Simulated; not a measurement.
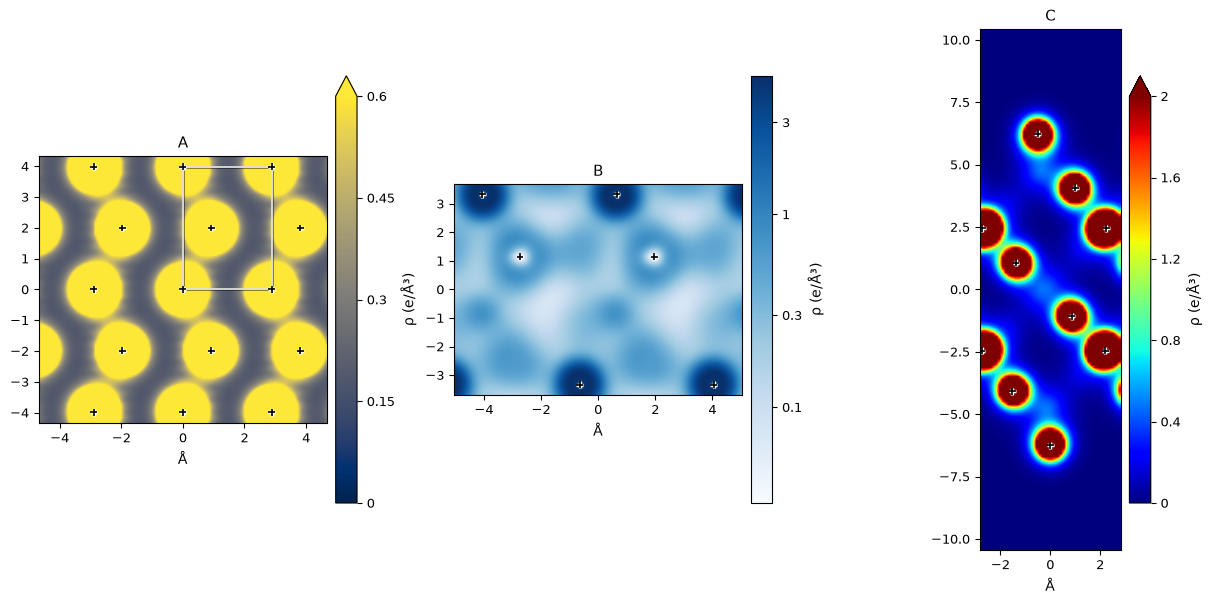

The valence pseudo-density of 3 systems, each on a plane through atoms (crosses mark nuclei in the plane).

The calculation used DFT PBEsol, scalar-relativistic, plane waves, PAW.

System 1: WO₂ (slab), the (100) plane of the calculation cell, a cut from vacuum to vacuum. 

```xyz
15
Lattice="2.6697 0.0000 0.0000 0.0000 4.9552 0.0000 0.0000 0.0000 27.0875" Properties=species:S:1:pos:R:3 pbc="T T T"
O     1.3349    0.2527    7.3055
W     0.0000    4.9423    8.6786
O     1.3349    3.6947    9.4698
O     0.0000    1.3362    9.9652
W     1.3349    2.4650   11.0847
O     0.0000    3.6025   12.1040
O     1.3349    1.1186   12.4751
W     0.0000    0.0000   13.5437
O     1.3349    3.8366   14.6123
O     0.0000    1.3527   14.9834
W     1.3349    2.4901   16.0027
O     0.0000    3.6190   17.1223
O     1.3349    1.2604   17.6177
W     0.0000    0.0128   18.4089
O     1.3349    4.7025   19.7820
```

System 2: Cu, the (100) plane of the conventional cell. Space group C2/c; a cell that goes back to a database of computed crystals (as listed there, or changed since), not necessarily the ambient phase; not relaxed (largest force 1.8 eV/Å); computed pressure about 8 GPa in this cell; computed without spin polarisation.

```yaml
crystal:
  lattice:
    - [2.88559, 0.00000, -2.75216]
    - [0.00000, -2.88559, 0.00000]
    - [-2.88559, 0.00000, -2.75216]
  atoms:
    - { symbol: Cu, position: [0.00000, 0.34097, 0.75000] }
    - { symbol: Cu, position: [0.50000, 0.84097, 0.75000] }
    - { symbol: Cu, position: [0.00000, 0.65903, 0.25000] }
    - { symbol: Cu, position: [0.50000, 0.15903, 0.25000] }
```

System 3: NbP₂, the (010) plane of the calculation cell. Space group C2/m; a cell that goes back to a database of computed crystals (as listed there, or changed since), not necessarily the ambient phase.

Question: Which map belongs to which system?

Answer: Panel A is system 2, Cu: the plane holds Cu. Cu–Cu (2.19 Å): the density is about 0.51 e/Å³ at the midpoint. Panel B is system 3, NbP₂: the plane holds Nb and P. Nb–P (2.56 Å): ρ is about 0.48 e/Å³ halfway. Panel C is system 1, WO₂: the plane holds O and W. W–O (1.94 Å): the density is about 0.99 e/Å³ at the midpoint.

Wall times: PBEsol single point (2 atoms), 22 s; PBEsol cell relaxation (12 atoms), 2 min; PBEsol relaxation (15 atoms), 6.6 min. They ran on 2 threads of Intel Xeon Platinum 8488C (Sapphire Rapids). Launch command: `dft run input.yaml --threads 2 --pin off --max-ram 5120MiB --backend cpu --events-out ev --progress --plain --runs-dir out`. This isn't a like-for-like benchmark. The hosts were shared, and the program was a development build.
